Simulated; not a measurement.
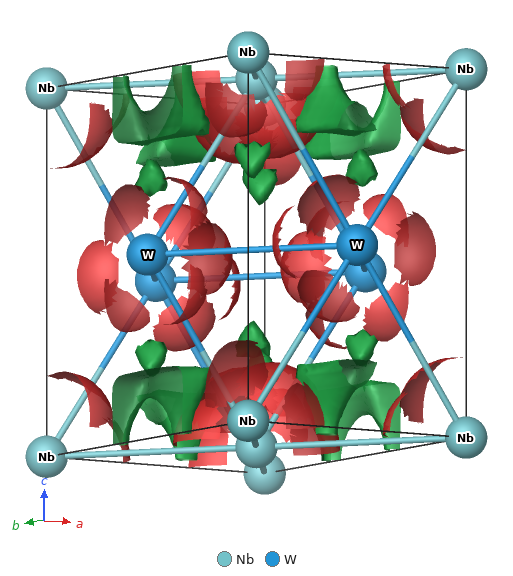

*NbW. Bonding charge density, ρ(crystal) − Σ ρ(neutral atoms): green surfaces at +0.05 and red ones at −0.05 e/Å³, in the conventional cell seen at an oblique angle (the regions close to the nuclei are left out). Cores are masked to 1.0 Å (Nb) and 1.0 Å (W).*

Space group Cmmm. The cell comes from a database of computed structures, not from a measurement.

Level of theory: DFT PBE, scalar-relativistic, plane waves, PAW.

In a PAW calculation such maps are meaningful between the atoms, not at the nuclei.

Input

```
crystal:
  lattice:
    - [1.61742925, -2.2736268592, 0.0]
    - [1.61742925, 2.2736268592, 0.0]
    - [0.0, 0.0, 4.5984946638]
  atoms:
    - { symbol: Nb, position: [0.0, 0.0, 0.0] }
    - { symbol: W, position: [0.5, 0.5, 0.5] }
basis:
  ecutwfc: 500
  fft_grid_basis: typed
kpoints:
  mp_grid: { grid: [12, 12, 8] }
hamiltonian:
  xc: pbe
scf:
  occupations: { method: gaussian, width: 0.05 }
output:
  forces: true
  stress: true
  eigenvalues: true
  bader: true
  write_density: true
  volumetric_format: npy
  elf: true
```

Run with:

```sh
dft run input.yaml --threads 1 --pin off --max-ram 2560MiB --backend cpu --events-out ev --progress --plain --runs-dir out
```

The picture shows the conventional cell (a = 3.23 Å, b = 4.55 Å, c = 4.60 Å, α = 90.00°, β = 90.00°, γ = 90.00°).

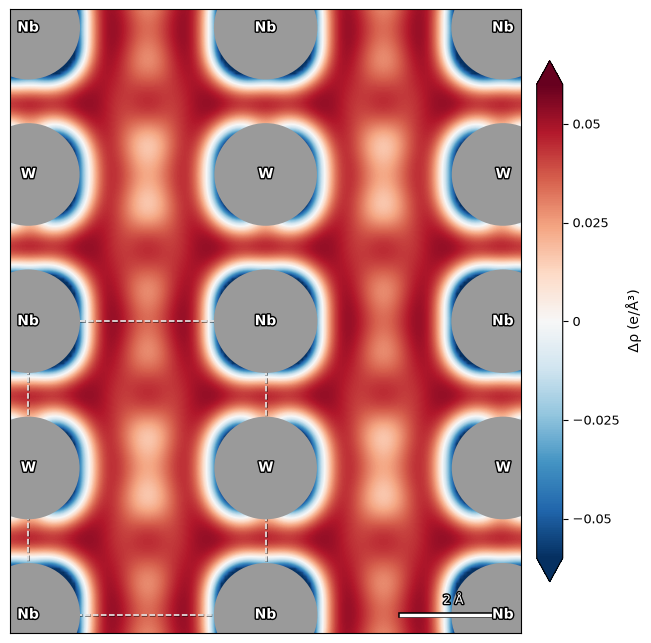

The same field as a map on the (101) plane of the conventional cell, with grey discs over the atomic cores.

Q: Describe the bonding charge.

A: Nb–Nb (2.79 Å): Δρ is +0.05 e/Å³ at the midpoint (this contact isn't in the plane drawn).
- W–W (2.79 Å): Δρ is +0.05 e/Å³ at the midpoint (this contact isn't in the plane drawn).
- Nb–W (2.81 Å): Δρ is +0.04 e/Å³ at the midpoint.
- Over the whole cell, outside the masked cores, the largest gain, 0.06 e/Å³, lies 1.8 Å from a niobium nucleus and 1.9 Å from a tungsten one, and the largest loss lies at the edge of the masked core of Nb.
- In all about 0.35 e an atom is rearranged against the free atoms.

Q: Metal or insulator at this level?

A: It is metallic at this level of theory.

The run took 16 s on 1 thread of Intel(R) Xeon(R) 6975P-C (Granite Rapids), on a shared host, peak memory 0.51 GiB.
